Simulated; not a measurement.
Input file:

```
crystal:
  lattice:
    - [0.0, 2.7942, 2.7942]
    - [2.7942, 0.0, 2.7942]
    - [2.7942, 2.7942, 0.0]
  atoms:
    - { symbol: Ca, position: [0.0, 0.0, 0.0] }
basis:
  ecutwfc: 420
kpoints:
  mp_grid: { grid: [14, 14, 14] }
hamiltonian:
  xc: pbe
  dispersion: d3bj
scf:
  occupations: { method: gaussian, width: 0.1 }
output:
  forces: true
  stress: true
  eigenvalues: true
  write_density: true
  write_potential: true
  elf: true
  volumetric_format: npy
relax:
  adjacent_minimum: "off"
  f_tol: 0.005
  max_steps: 80
  cell: { stress_tol: 0.05 }
```

Command:

```sh
dft run input.yaml --threads 4 --pin off --max-ram 10240MiB --backend cpu --events-out ev --progress --plain --runs-dir out
```

Below, planes, directions and counts refer to the conventional cell (a = 5.44 Å, b = 5.44 Å, c = 5.44 Å, α = 90.00°, β = 90.00°, γ = 90.00°).

The fields are those of the relaxed geometry.

Space group Fm-3m.

The calculation used an electronic-structure code, DFT PBE+D3(BJ), scalar-relativistic, plane waves, PAW.

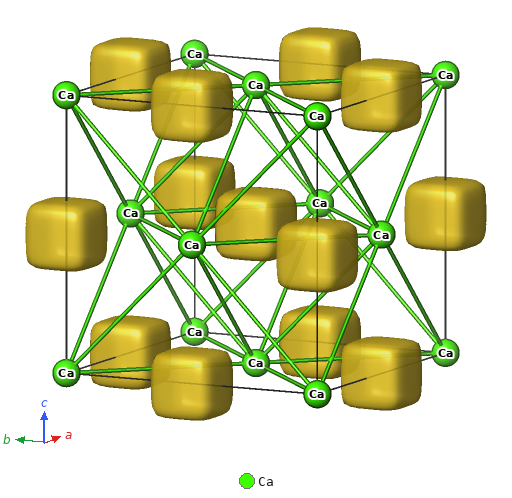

Ca. Isosurface of the ELF at 0.65 (yellow), seen at an oblique angle. Core shells and regions of very low density are left out. Sticks mark near contacts.

Core electrons are frozen (PAW), and the valence fields are smoothed inside the atomic spheres.

Describe the localisation domains.

Answer. At this value the surface marks out four pockets between the atoms, centred on no nucleus (multi-centre or interstitial), counted in one cell of 4 atoms. Regions shared between cells count once. There are no localised bonds or lone pairs at this value.

Values along some short contacts:
Ca–Ca (3.84 Å): the ELF is about 0.35 at the midpoint; no shared electron pair shows on this line.

Timing: the PBE+D3(BJ) cell relaxation behind this took 1.4 s of wall time on 4 threads of AMD EPYC 9R45 (Zen 5), with a peak memory of 0.41 GiB. The host was shared, and the program was a development build.
